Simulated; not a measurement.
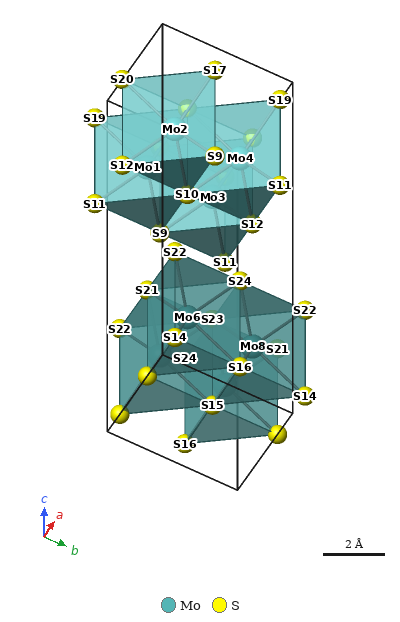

Fig. 1: The structure as given in the input (polyhedral view of the cell of the calculation, seen at an oblique angle; polyhedra are completed across the faces of the cell; atoms are numbered from 1 in the order of the input). An atom can appear more than once, as a periodic image.

**MoS₂: one change and its effect**

System: MoS₂ (P6₃/mmc, 24 atoms in the cell).
Method of the first run: DFT PBE+D3(BJ), scalar-relativistic, plane waves, PAW, no spin polarisation.

The structure derives from a Materials Project entry. Text and figures count atoms from 1; the logs count them from 0 in places.

Input, the first run:
```yaml
crystal:
  lattice:
    - [3.1492766197, -5.4547071124, 0.0]
    - [-6.2985532394, -1.0e-10, 0.0]
    - [0.0, 0.0, -12.0928266346]
  atoms:
    - { symbol: Mo, position: [0.3333333333, 0.1666666667, 0.75] }
    - { symbol: Mo, position: [0.8333333333, 0.1666666667, 0.75] }
    - { symbol: Mo, position: [0.3333333333, 0.6666666667, 0.75] }
    - { symbol: Mo, position: [0.8333333333, 0.6666666667, 0.75] }
    - { symbol: Mo, position: [0.1666666667, 0.3333333333, 0.25] }
    - { symbol: Mo, position: [0.6666666667, 0.3333333333, 0.25] }
    - { symbol: Mo, position: [0.1666666667, 0.8333333333, 0.25] }
    - { symbol: Mo, position: [0.6666666667, 0.8333333333, 0.25] }
    - { symbol: S, position: [0.1666666667, 0.3333333333, 0.6205140352] }
    - { symbol: S, position: [0.6666666667, 0.3333333333, 0.6205140352] }
    - { symbol: S, position: [0.1666666667, 0.8333333333, 0.6205140352] }
    - { symbol: S, position: [0.6666666667, 0.8333333333, 0.6205140352] }
    - { symbol: S, position: [0.3333333333, 0.1666666667, 0.1205140352] }
    - { symbol: S, position: [0.8333333333, 0.1666666667, 0.1205140352] }
    - { symbol: S, position: [0.3333333333, 0.6666666667, 0.1205140352] }
    - { symbol: S, position: [0.8333333333, 0.6666666667, 0.1205140352] }
    - { symbol: S, position: [0.1666666667, 0.3333333333, 0.8794859648] }
    - { symbol: S, position: [0.6666666667, 0.3333333333, 0.8794859648] }
    - { symbol: S, position: [0.1666666667, 0.8333333333, 0.8794859648] }
    - { symbol: S, position: [0.6666666667, 0.8333333333, 0.8794859648] }
    - { symbol: S, position: [0.3333333333, 0.1666666667, 0.3794859649] }
    - { symbol: S, position: [0.8333333333, 0.1666666667, 0.3794859649] }
    - { symbol: S, position: [0.3333333333, 0.6666666667, 0.3794859649] }
    - { symbol: S, position: [0.8333333333, 0.6666666667, 0.3794859649] }
basis:
  ecutwfc: 420
  xc_grid: 2
kpoints:
  mp_grid: { grid: [3, 3, 2], shift: [0.0, 0.0, 0.5] }
hamiltonian:
  xc: pbe
  dispersion: d3bj
scf:
  occupations: { method: gaussian, width: 0.01 }
output:
  forces: true
  stress: true
  eigenvalues: true
```

Launched with:
```bash
dft run input.yaml --threads 4 --pin off --max-ram 10240MiB --backend cpu --events-out ev --progress --plain --runs-dir out
```

Hardware: 4 threads of AMD EPYC (Zen 3), 24 GiB of memory available, shared host.

Output, shortened to warnings, some set-up lines, iterations and results (the first run):
```
Basis set: ecut = 420 eV, 8129 PW (Γ), exchange–correlation on 90×90×162 points (8 copies of the dense FFT grid, shifted against one another)
Symmetry: 96 space group operations
k-points: 3 of 18
Initial density: superposition of atomic densities (neutral atoms: chi_scale 0, normalization atom), corrected by the library's trained network
[...]
SCF iter   1: F=—  HF=-54112.339549 eV  |F-HF|=—  |Δ(HF+E_count)|=         —  Δρ=5.66e-3  dr2=3.57e-2  ethr=1.77e-3  ⟨swp⟩=6.0  Hψ=1445  notcnv=0  defer=2
SCF iter   2: F=—  HF=-54112.374492 eV  |F-HF|=—  |Δ(HF+E_count)|=   3.49e-2  Δρ=3.23e-3  dr2=1.09e-2  ethr=1.72e-5  ⟨swp⟩=2.0  Hψ=681  notcnv=0  defer=51
SCF iter   3: F=—  HF=-54112.393043 eV  |F-HF|=—  |Δ(HF+E_count)|=   1.86e-2  Δρ=1.95e-4  dr2=2.15e-4  ethr=5.24e-6  ⟨swp⟩=2.0  Hψ=554  notcnv=0  defer=27
SCF iter   4: F=—  HF=-54112.393100 eV  |F-HF|=—  |Δ(HF+E_count)|=   5.77e-5  Δρ=7.96e-5  dr2=3.20e-5  ethr=1.03e-7  ⟨swp⟩=2.3  Hψ=485  notcnv=0  defer=27
SCF iter   5: F=—  HF=-54112.393187 eV  |F-HF|=—  |Δ(HF+E_count)|=   8.67e-5  Δρ=1.29e-5  dr2=5.89e-7  ethr=1.54e-8  ⟨swp⟩=2.0  Hψ=501  notcnv=0  defer=27
SCF iter   6: F=-54112.393187 eV  HF=-54112.393187 eV  |F-HF|=1.17e-8  |Δ(HF+E_count)|=   3.87e-7  Δρ=3.23e-6  dr2=3.48e-8  ethr=4.81e-11  ⟨swp⟩=8.7  Hψ=1448  notcnv=0
SCF 1 converged in 6 iterations: F = -54112.393187 eV  dr2 = 3.48e-8
SCF converged after 6 iterations
Free energy (F): -54112.393187 eV
Harris-Foulkes:  -54112.393187 eV  (|F-HF|=1.17e-8)
Internal energy: -54112.393187 eV  (E = F + TS)
E sigma→0 (E₀):  -54112.393187 eV
Fermi energy:    11.884100 eV
--- Per-component energies (eV) ---
  E_band       = -1147.707676
  E_kinetic    = 5257.838197
  E_local      = -15050.954555  (includes V_loc(G=0)·N_el)
  E_nonlocal   = 1594.228297
  E_hartree    = 5762.216901
  E_xc         = -3032.223380
  E_vxc        = -3245.848912  (∫ρ·V_xc dr)
  E_paw        = -35212.768454  (= ΣΔE_a)
  E_vpaw       = -1227.393711  (= ΣTr[D̂ρ^β])
  E_aug_tail   = 0.000337  (compensation charges beyond the density's cutoff)
  E_ewald      = -13420.230020
  E_disp       = -10.500511  (pairwise vdW)
  E_smearing   = -0.000000  (= −TS)
  E_closure    = 0.000000  (closes the sum)
  Σ components = -54112.393187   (vs F -54112.393187, Δ=0.00e0)
--- Forces (eV/Å), atoms counted from 1 ---
  atom   1  Mo     0.00000000     0.00000000     0.00000000
  atom   2  Mo     0.00000000     0.00000000    -0.00000000
  atom   3  Mo     0.00000000     0.00000000     0.00000000
  atom   4  Mo    -0.00000000     0.00000000    -0.00000000
  atom   5  Mo    -0.00000000    -0.00000000     0.00000000
  atom   6  Mo    -0.00000000     0.00000000    -0.00000000
  atom   7  Mo    -0.00000000    -0.00000000     0.00000000
  atom   8  Mo    -0.00000000    -0.00000000    -0.00000000
  atom   9  S      0.00000000    -0.00000000     0.00460538
  atom  10  S      0.00000000     0.00000000     0.00460538
  atom  11  S      0.00000000    -0.00000000     0.00460538
  atom  12  S      0.00000000    -0.00000000     0.00460538
  atom  13  S     -0.00000000     0.00000000     0.00460538
  atom  14  S     -0.00000000     0.00000000     0.00460538
  atom  15  S     -0.00000000     0.00000000     0.00460538
  atom  16  S     -0.00000000     0.00000000     0.00460538
  atom  17  S      0.00000000    -0.00000000    -0.00460538
  atom  18  S      0.00000000     0.00000000    -0.00460538
  atom  19  S      0.00000000    -0.00000000    -0.00460538
  atom  20  S      0.00000000    -0.00000000    -0.00460538
  atom  21  S     -0.00000000    -0.00000000    -0.00460538
  atom  22  S     -0.00000000    -0.00000000    -0.00460538
  atom  23  S     -0.00000000    -0.00000000    -0.00460538
  atom  24  S     -0.00000000     0.00000000    -0.00460538
  max |Σ_I F_I| component: 1.10e-16 eV/Å
--- Stress (GPa, compression-positive) ---
       -0.011193      -0.000000      -0.000000
        0.000000      -0.011193      -0.000000
        0.000000       0.000000      -0.018508
  P = ⅓ Tr σ = -0.0136 GPa (-0.136 kbar)
```

For the second run the input was changed thus:
```diff
+  mixing: { algorithm: anderson, beta: 0.7, ndim: 4 }
```

Predict how the results change.

Both reach the same energy, so the change doesn't alter the result. The SCF takes 7 iterations against 6.

Output, shortened to warnings, some set-up lines, iterations and results (the second run):
```
Basis set: ecut = 420 eV, 8129 PW (Γ), exchange–correlation on 90×90×162 points (8 copies of the dense FFT grid, shifted against one another)
Symmetry: 96 space group operations
k-points: 3 of 18
Initial density: superposition of atomic densities (neutral atoms: chi_scale 0, normalization atom), corrected by the library's trained network
[...]
SCF iter   1: F=—  HF=-54112.339549 eV  |F-HF|=—  |Δ(HF+E_count)|=         —  Δρ=5.66e-3  dr2=3.57e-2  ethr=1.77e-3  ⟨swp⟩=6.0  Hψ=1445  notcnv=0  defer=2
SCF iter   2: F=—  HF=-54112.383896 eV  |F-HF|=—  |Δ(HF+E_count)|=   4.43e-2  Δρ=2.30e-3  dr2=6.34e-3  ethr=1.72e-5  ⟨swp⟩=2.0  Hψ=679  notcnv=0  defer=53  κ⁻¹=1.0e0(r=1)
SCF iter   3: F=—  HF=-54112.392435 eV  |F-HF|=—  |Δ(HF+E_count)|=   8.54e-3  Δρ=8.43e-4  dr2=2.89e-3  ethr=3.05e-6  ⟨swp⟩=2.0  Hψ=518  notcnv=0  defer=29  κ⁻¹=2.9e-1(r=2)
SCF iter   4: F=—  HF=-54112.393053 eV  |F-HF|=—  |Δ(HF+E_count)|=   6.18e-4  Δρ=9.86e-5  dr2=2.53e-5  ethr=1.39e-6  ⟨swp⟩=2.0  Hψ=500  notcnv=0  defer=29  κ⁻¹=3.3e-3(r=3)
SCF iter   5: F=—  HF=-54112.393181 eV  |F-HF|=—  |Δ(HF+E_count)|=   1.29e-4  Δρ=4.49e-5  dr2=6.06e-6  ethr=1.22e-8  ⟨swp⟩=2.0  Hψ=533  notcnv=0  defer=29  κ⁻¹=1.0e-3(r=3)
SCF iter   6: F=—  HF=-54112.393187 eV  |F-HF|=—  |Δ(HF+E_count)|=   5.56e-6  Δρ=8.28e-6  dr2=2.75e-7  ethr=2.92e-9  ⟨swp⟩=2.0  Hψ=499  notcnv=0  defer=29  κ⁻¹=3.0e-4(r=3)
SCF iter   7: F=-54112.393187 eV  HF=-54112.393187 eV  |F-HF|=1.03e-7  |Δ(HF+E_count)|=   2.91e-7  Δρ=4.15e-6  dr2=3.19e-8  ethr=4.81e-11  ⟨swp⟩=8.3  Hψ=1428  notcnv=0
SCF 1 converged in 7 iterations: F = -54112.393187 eV  dr2 = 3.19e-8
SCF converged after 7 iterations
Stability not checked: this state was not tested for a lower state beside it, because the mixer in use, unlike msr1, does not test its closes by its own steps (another_mixer; see scf.mixing.algorithm and scf.lower_state_search)
Free energy (F): -54112.393187 eV
Harris-Foulkes:  -54112.393187 eV  (|F-HF|=1.03e-7)
Internal energy: -54112.393187 eV  (E = F + TS)
E sigma→0 (E₀):  -54112.393187 eV
Fermi energy:    11.884096 eV
--- Per-component energies (eV) ---
  E_band       = -1147.707308
  E_kinetic    = 5257.837334
  E_local      = -15050.943534  (includes V_loc(G=0)·N_el)
  E_nonlocal   = 1594.227222
  E_hartree    = 5762.207294
  E_xc         = -3032.223631
  E_vxc        = -3245.849172  (∫ρ·V_xc dr)
  E_paw        = -35212.767679  (= ΣΔE_a)
  E_vpaw       = -1227.394244  (= ΣTr[D̂ρ^β])
  E_aug_tail   = 0.000337  (compensation charges beyond the density's cutoff)
  E_ewald      = -13420.230020
  E_disp       = -10.500511  (pairwise vdW)
  E_smearing   = -0.000000  (= −TS)
  E_closure    = -0.000000  (closes the sum)
  Σ components = -54112.393187   (vs F -54112.393187, Δ=0.00e0)
--- Forces (eV/Å), atoms counted from 1 ---
  atom   1  Mo     0.00000000    -0.00000000     0.00000000
  atom   2  Mo     0.00000000    -0.00000000    -0.00000000
  atom   3  Mo     0.00000000    -0.00000000     0.00000000
  atom   4  Mo     0.00000000    -0.00000000     0.00000000
  atom   5  Mo    -0.00000000     0.00000000     0.00000000
  atom   6  Mo    -0.00000000     0.00000000     0.00000000
  atom   7  Mo    -0.00000000     0.00000000     0.00000000
  atom   8  Mo    -0.00000000     0.00000000     0.00000000
  atom   9  S      0.00000000     0.00000000     0.00460956
  atom  10  S      0.00000000    -0.00000000     0.00460956
  atom  11  S      0.00000000    -0.00000000     0.00460956
  atom  12  S      0.00000000    -0.00000000     0.00460956
  atom  13  S      0.00000000    -0.00000000     0.00460956
  atom  14  S     -0.00000000    -0.00000000     0.00460956
  atom  15  S     -0.00000000    -0.00000000     0.00460956
  atom  16  S     -0.00000000    -0.00000000     0.00460956
  atom  17  S      0.00000000     0.00000000    -0.00460956
  atom  18  S      0.00000000    -0.00000000    -0.00460956
  atom  19  S      0.00000000     0.00000000    -0.00460956
  atom  20  S      0.00000000     0.00000000    -0.00460956
  atom  21  S     -0.00000000     0.00000000    -0.00460956
  atom  22  S     -0.00000000     0.00000000    -0.00460956
  atom  23  S     -0.00000000     0.00000000    -0.00460956
  atom  24  S     -0.00000000    -0.00000000    -0.00460956
  max |Σ_I F_I| component: 3.70e-17 eV/Å
--- Stress (GPa, compression-positive) ---
       -0.011066       0.000000      -0.000000
[...]
```

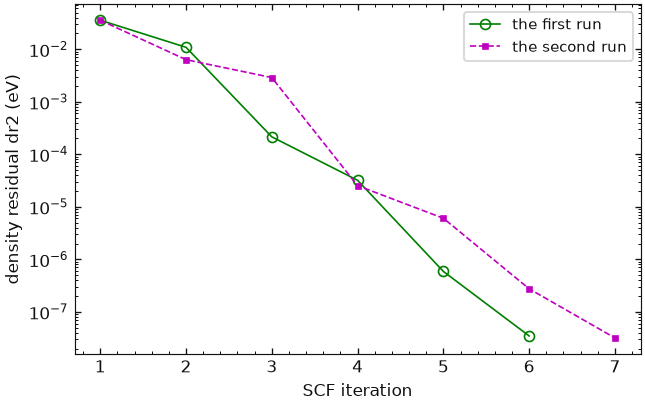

Fig. 2: Convergence of the two runs: density residual dr2 against the SCF iteration. The first run takes 6 iterations in all, and the second run takes 7.

The two runs side by side:

| quantity | the first run | the second run |
| --- | --- | --- |
| outcome | converged | converged |
| free energy per atom (eV) | −2254.6830 | −2254.6830 |
| gap on the mesh (eV) | 0.96 | 0.96 |
| pressure (GPa) | −0.01 | −0.01 |
| largest force (eV/Å) | 0.005 | 0.005 |
| SCF iterations | 6 | 7 |
| irreducible k-points | 3 | 3 |
| plane waves at Γ | 8129 | 8129 |
| wall time (shared host) | 2.7 s | 2.7 s |
